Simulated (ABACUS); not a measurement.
**Energy of CuO along an even scaling of the cell**

System: CuO (C2/c, 4 atoms in the cell).
Method: Kohn-Sham DFT of a periodic cell, PBEsol, PseudoDojo NC SR 0.4.1 PBEsol standard, no spin polarisation (ABACUS 3.10.1).

The 7 runs differ only in the geometry, by an even scaling of the cell at fixed fractional positions. The structure derives from an entry of the Crystallography Open Database.

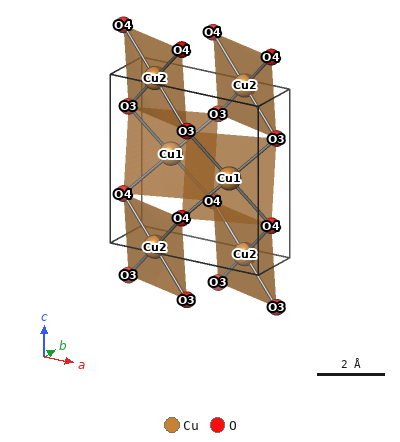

Figure 1. The structure of run 4 (polyhedral view of the cell 2 times as large as that of the calculation, set on its symmetry axes, seen slightly off an axis; polyhedra are completed across the faces of the cell; atoms are numbered from 1 in the order of the input). An atom can appear more than once, as a periodic image.

**The input of run 4**
```
INPUT_PARAMETERS
suffix              CuO
calculation         scf
basis_type          pw
pseudo_dir          ./
symmetry            1
dft_functional      pbesol
ecutwfc             92
pseudo_rcut         7
nspin               1
nbands              30
ks_solver           dav
smearing_method     fd
smearing_sigma      0.00367493
scf_thr             1e-08
scf_nmax            100
mixing_type         broyden
mixing_beta         0.7
cal_force           1
cal_stress          1
kpar                4
```

**File STRU of run 4**
```
ATOMIC_SPECIES
Cu 63.5460 Cu.upf
O 15.9990 O.upf

LATTICE_CONSTANT
1.8897261246

LATTICE_VECTORS
2.3418500000 -1.7113000000 0.0000000000
2.3418500000 1.7113000000 0.0000000000
-0.8500274268 0.0000000000 5.0578693947

ATOMIC_POSITIONS
Direct

Cu
0.0
2
0.5000000000 0.0000000000 0.5000000000 1 1 1
0.0000000000 0.5000000000 0.0000000000 1 1 1

O
0.0
2
0.4184000000 0.5816000000 0.7500000000 1 1 1
0.5816000000 0.4184000000 0.2500000000 1 1 1
```

**File KPT of run 4**
```
K_POINTS
0
Gamma
10 10 5 0 0 0
```

Command:
```bash
OMP_NUM_THREADS=1 mpirun -np 4 abacus > log
```

Lattice vectors (Å) and fractional positions of run 4:
```
   2.341850   -1.711300    0.000000
   2.341850    1.711300    0.000000
  -0.850027    0.000000    5.057869
Cu  0.500000 -0.000000  0.500000
Cu  0.000000  0.500000  0.000000
O   0.418400  0.581600  0.750000
O   0.581600  0.418400  0.250000
```

Run 3 differs from it as follows:
```diff
-2.3418500000 -1.7113000000 0.0000000000
-2.3418500000 1.7113000000 0.0000000000
--0.8500274268 0.0000000000 5.0578693947
+2.3261324123 -1.6998144190 0.0000000000
+2.3261324123 1.6998144190 0.0000000000
+-0.8443223728 0.0000000000 5.0239229397
```

**Results, with one run withheld**

```tsv
run	volume per atom (Å³)	free energy per atom, from the lowest run given (meV)	pressure (GPa)
1	9.527	10.99	9.45
2	9.730	2.00	4.83
3	9.932	?	?
4	10.135	0.00	−2.97
5	10.338	5.86	−6.25
6	10.540	15.63	−9.17
7	10.743	28.88	−11.77
```

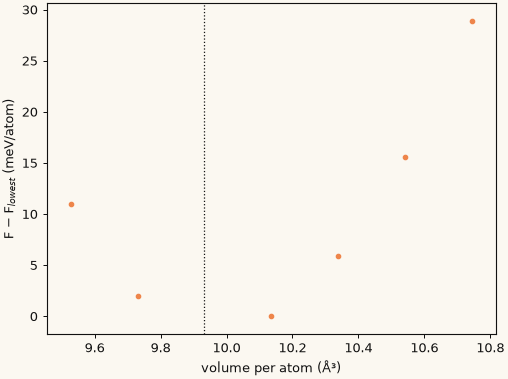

Figure 2. Free energy per atom of the runs given; the dotted line marks run 3.

Fit the runs given and predict run 3.

A cubic polynomial in V^(−2/3) (the Birch–Murnaghan form), fitted to the 6 runs given, misses them by at most 0.02 meV per atom. With x = V^(−2/3) − 0.21326 Å⁻², it reads F = 0.37391 − 1463.2 x + 2.78e+05 x² + 4.3267e+05 x³ (meV per atom). At run 3 it gives −1.46 meV per atom, and the run itself gives −1.47. The slope of the fit gives a pressure −dF/dV of 0.72 GPa there, and the run prints 0.70 GPa. The fit has its minimum at 9.970 Å³ per atom, where V d²F/dV² gives 187 GPa. Cell shape and fractional positions are held, so this is the stiffness under even scaling; the relaxed bulk modulus wasn't computed.

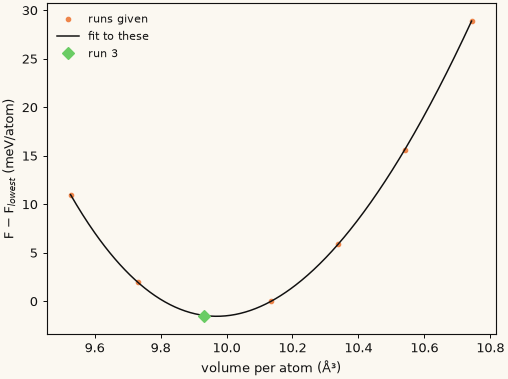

Figure 3. The fit and the withheld run.

**Some lines of the output (run 3)**
```
[...]
 E_Fermi        1.0763514280         14.6445124708
 E_Fermi        0.9896674354         13.4651162466
 E_Fermi        0.9330652473         12.6950039687
 E_Fermi        0.9494429502         12.9178340481
 E_Fermi        0.9412029392         12.8057229471
 E_Fermi        0.9444844856         12.8503706762
 E_Fermi        0.9453990574         12.8628140650
 E_Fermi        0.9452495255         12.8607795791
 E_KS(sigma->0) -823.6132237200      -11205.8327907407
 E_Fermi        0.9452803624         12.8611991367
 final etot is -11205.842463 eV
 EFERMI = 12.861199137 eV
 TOTAL-PRESSURE: 7.040094 KBAR
 !FINAL_ETOT_IS -11205.8424632603328064 eV
```

Notes: The run has no spin polarisation, so a magnetic state may lie lower.

Timing: 7 timed runs behind this (PBEsol equation of state; inputs of 4 atoms) took 71 s to 2.1 min of wall time each (median 77 s), on 4 MPI ranks of Intel Xeon Platinum 8375C (Ice Lake). The hosts were shared with other jobs.
